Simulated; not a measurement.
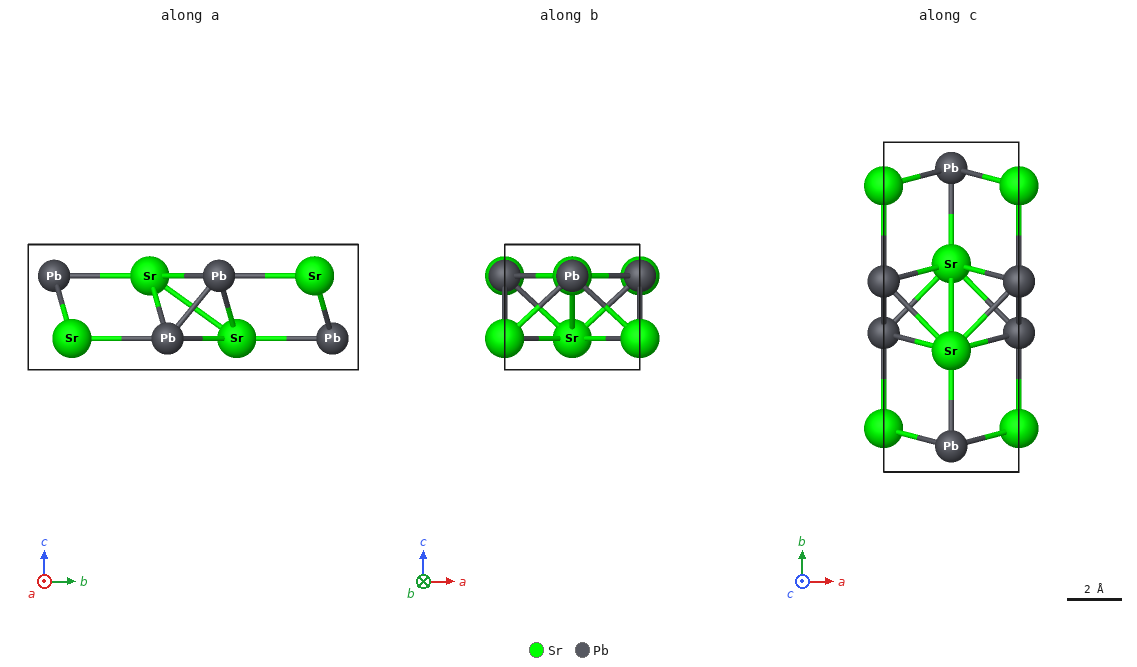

Ball-and-stick representation of a periodic structure, projected along the a axis, along the b axis and along the c axis. The conventional unit cell is drawn as a box.

Size of the cell: a = 5.02 Å, b = 12.23 Å, c = 4.65 Å, α = 90.00°, β = 90.00°, γ = 90.00°.

Bonding distances used: Pb–Pb up to 3.37 Å, Pb–Sr up to 3.90 Å, Sr–Sr up to 3.99 Å (cut-off distances).

> Determine the stoichiometry.

SrPb. The cell holds 4 Sr, 4 Pb, counting shared atoms by their share.

> Lattice type?

Base-centred orthorhombic.

> Space group?

Cmcm (No. 63), with Sr on 4c and Pb on 4c.

It goes back to a structure as deposited in the Crystallography Open Database. Earlier steps of the study may have refined or changed the cell and positions. A calculation with the program used it as input.

At this level of theory the cell isn't at rest (force components up to 0.7 eV/Å), so its distances can differ from those at equilibrium, the more so the softer the solid.

Run time: the RPBE single point behind this (4 atoms in its input) took 5.5 s of wall time on one thread (processor not recorded). The command was `dft run input.yaml --threads 1 --pin off --max-ram 1331MiB --backend cpu --events-out ev --progress --plain --runs-dir out`. The program was a development build.
